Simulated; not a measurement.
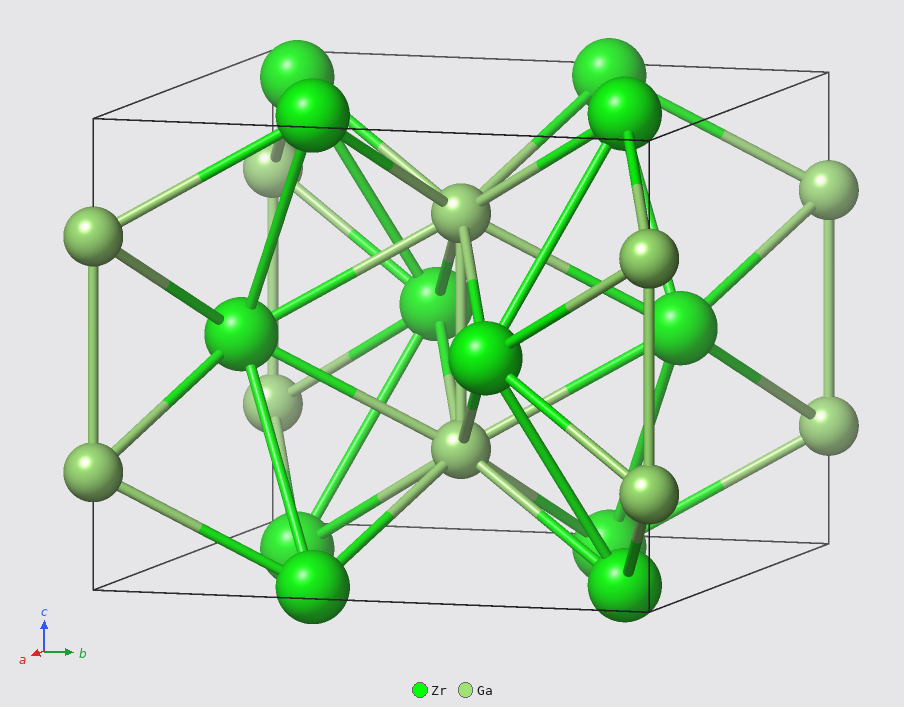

Ball-and-stick representation of a periodic structure, projected slightly off an axis. The frame is the conventional unit cell; atoms at its boundary are shown with their periodic copies.

Cell: a = 6.92 Å, b = 6.92 Å, c = 5.63 Å, α = 90.00°, β = 90.00°, γ = 90.00°.

### Count the atoms and give the formula.

Zr2Ga. The cell holds 8 Zr, 4 Ga, counting shared atoms by their share.

### Which Bravais lattice does it have?

Body-centred tetragonal.

### Determine the space group.

I4/mcm (No. 140), with Zr on 8h and Ga on 4a.

Origin of the cell: a structure as deposited in the Crystallography Open Database. Later steps of the study changed the cell or its atoms. The atoms were relaxed in a fixed cell with DFT PBEsol, scalar-relativistic, plane waves, PAW.

At this level of theory the run's own cell isn't at rest (stretched, at -12 GPa), so its distances can differ from those at equilibrium, the more so the softer the solid.

The PBEsol relaxation behind this (12 atoms in its input) took 2.1 min of wall time on one thread of Intel Xeon 6975P-C (Granite Rapids), with a peak memory of 1.1 GiB. The host was shared, and the program was a development build.
